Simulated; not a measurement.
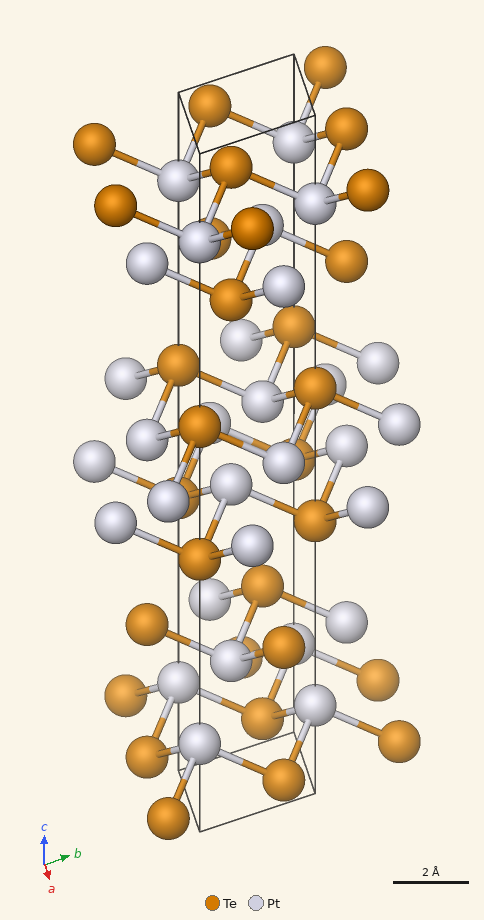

The image is a ball-and-stick drawing of a crystal, viewed from a general direction. Thin lines show the conventional unit cell, with boundary atoms drawn in all their periodic places. Atoms just outside the outline that bond to atoms inside are added.

TePt, space group R-3m (No. 166), a = 3.97 Å, b = 3.97 Å, c = 20.16 Å, α = 90.00°, β = 90.00°, γ = 120.00°.

Method: DFT, PBE, plane waves, PAW; a kinetic-energy cutoff of 420 eV, k-points about 0.23 Å⁻¹ apart, Fermi-Dirac smearing of 0.02 eV, no spin polarisation.

**Does it come out as a metal, or with a gap?**

No gap: in this calculation bands cross the Fermi level.

**How far is the cell from zero pressure?**

The computed pressure is 4.0 GPa (compressed: it would expand).

Its origin is a structure as deposited in the Crystallography Open Database. Earlier steps of the study may have refined or changed the cell and positions. It was run through an electronic-structure code as a DFT input.

The PBE band structure behind this (4 atoms in its input) took 10 s of wall time on 2 threads of Arm Neoverse V2. Launch command: `dft run input.yaml --threads 2 --pin off --max-ram 2211MiB --backend cpu --events-out ev --progress --plain --runs-dir out`. The host was shared with other jobs. The program was a development build.
